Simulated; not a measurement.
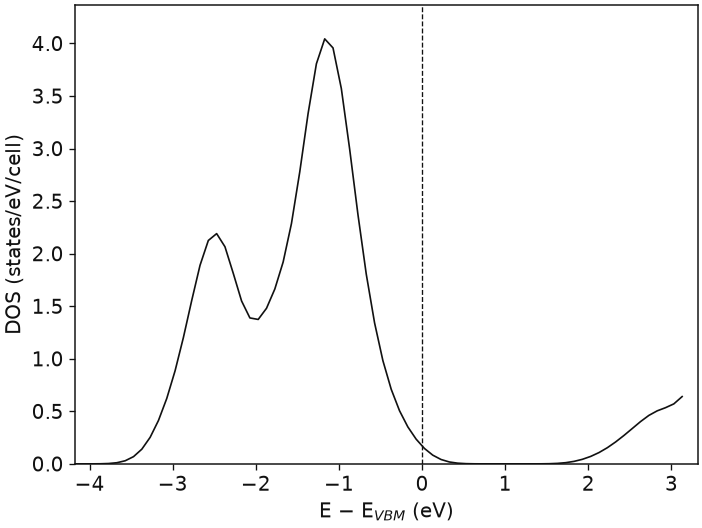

Density of states. Energies are counted from the top of the valence band. The DOS curve is built from the levels of the k mesh with Gaussians 0.55 eV wide, which also blur the band edges; ripples of that width can come from the mesh.

System: rocksalt CaSe, space group Fm-3m (No. 225), 2 atoms in the primitive cell, relaxed with r2SCAN.

```
Ca Se
1.0
     0.00000    2.96753    2.96753
     2.96753    0.00000    2.96753
     2.96753    2.96753    0.00000
Ca Se
1 1
Direct
  0.00000 0.00000 0.00000
  0.50000 0.50000 0.50000
```

Method: PBE, built-in PAW set, no spin polarisation, no spin-orbit coupling, 8×8×8 k mesh, 420 eV cutoff.

> Is there a gap at the Fermi level, and how wide?

There is a gap; over the k points computed it is 2.06 eV (indirect; the smallest direct gap on the k mesh is 2.98 eV).

> Where is the tallest peak of the filled states in the window?

Within the window shown, the tallest peak of the filled states lies 1.2 eV under the valence-band top, at about 4 states per eV and cell.

Spin-orbit coupling is left out, which matters for Se. LDA, GGA and most meta-GGA functionals understate gaps.

Cost: the PBE band structure behind this (2 atoms in its input) needed 2 s on 2 threads of AMD EPYC 7R43 (Zen 3). The command was `dft run input.yaml --threads 2 --pin off --max-ram 2211MiB --backend cpu --events-out ev --progress --plain --runs-dir out`. The host was shared with other jobs. The program was a development build.
